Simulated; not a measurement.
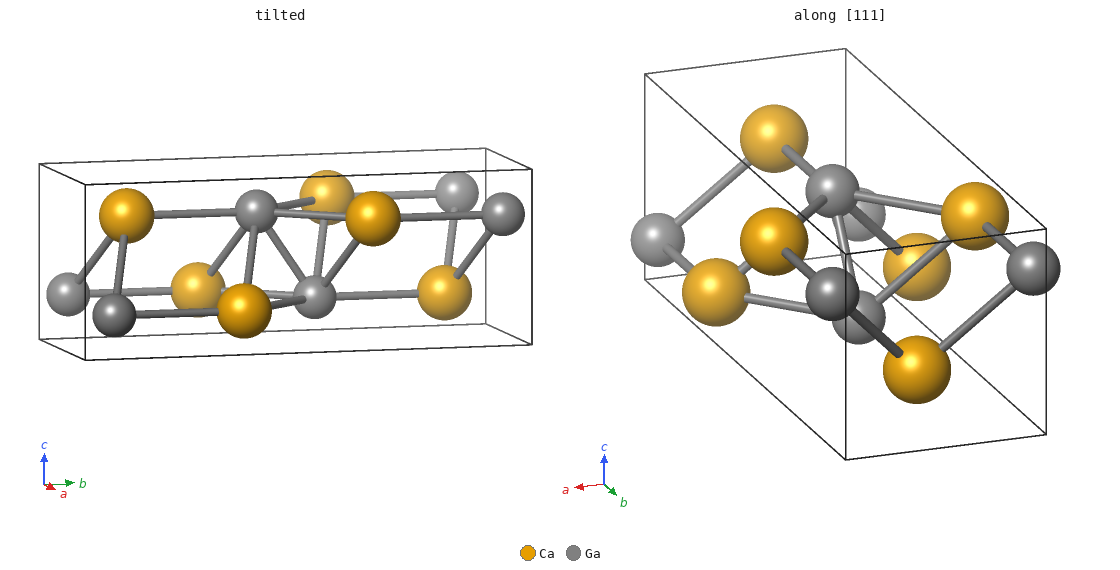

Ball-and-stick drawing of the structure, looking slightly off an axis and along [111]. The edges of the conventional unit cell are marked.

Summary of the structure:

The solid is CaGa. The symmetry is that of Cmcm (No. 63), on a base-centred orthorhombic lattice. Counting shared atoms by their share gives 4 Ca, 4 Ga, or 8 atoms. About every Ca there are seven Ga. Each Ga has seven Ca and two Ga. The bonds build a three-dimensional framework.

The structure comes from a structure listed in the Materials Project. Earlier steps of the study may have refined or changed the cell and positions. The program was used for an electronic-structure calculation on it.

Timing: the PBE single point behind this (4 atoms in its input) needed 4.1 s of wall time on 2 threads (processor not recorded). The program was a development build.
